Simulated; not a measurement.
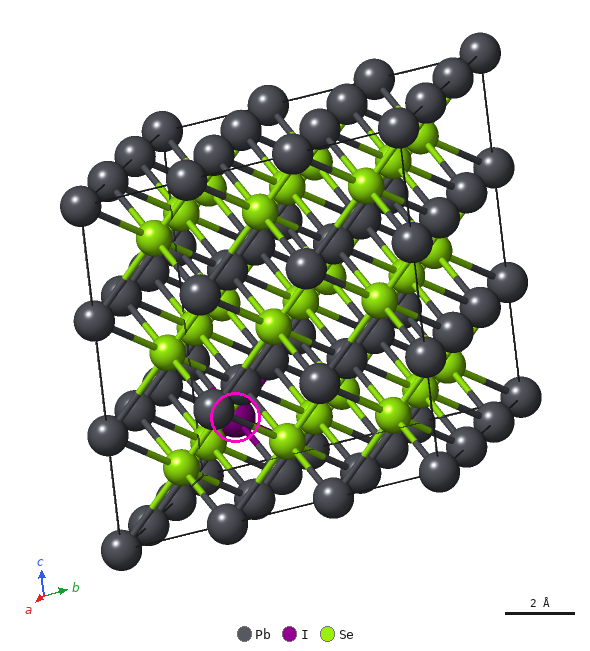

View slightly off an axis, drawn as a ball-and-stick model. Thin lines show the simulation cell, with boundary atoms drawn in all their periodic places.

The cell is given by a = 12.99 Å, b = 12.99 Å, c = 12.99 Å, α = 60.00°, β = 60.00°, γ = 60.00°.

Bonding distances used: I–Pb up to 3.70 Å, Pb–Se up to 3.46 Å (cut-off distances).

The composition is Pb27Se26I.

> State the lattice type.

Face-centred cubic.

> Describe the environment of the Se atoms.

Each Se has six Pb in an octahedral arrangement at about 3.1 Å.

> Describe the bonded network.

The bonds build a three-dimensional framework.

Provenance: a measured structure from the Crystallography Open Database, repeated into a supercell with a point defect put in. Earlier steps of the study, as a rule a relaxation of our own, may have changed the cell and positions, so they can lie some per cent off the listed ones. An electronic-structure calculation with the program was run on it.

At this level of theory the run's own cell isn't at rest (force components up to 1.3 eV/Å), so its distances can differ from those at equilibrium, the more so the softer the solid.

Run time: a run of the calculation behind this (54 atoms in its input) took 3.6 min of wall time on 4 threads of Arm Neoverse N1, with a peak memory of 7.6 GiB. Command: `dft run input.yaml --threads 4 --pin off --max-ram 10240MiB --backend cpu --events-out ev --progress --plain --runs-dir out`. The host was shared, and the program was a development build.
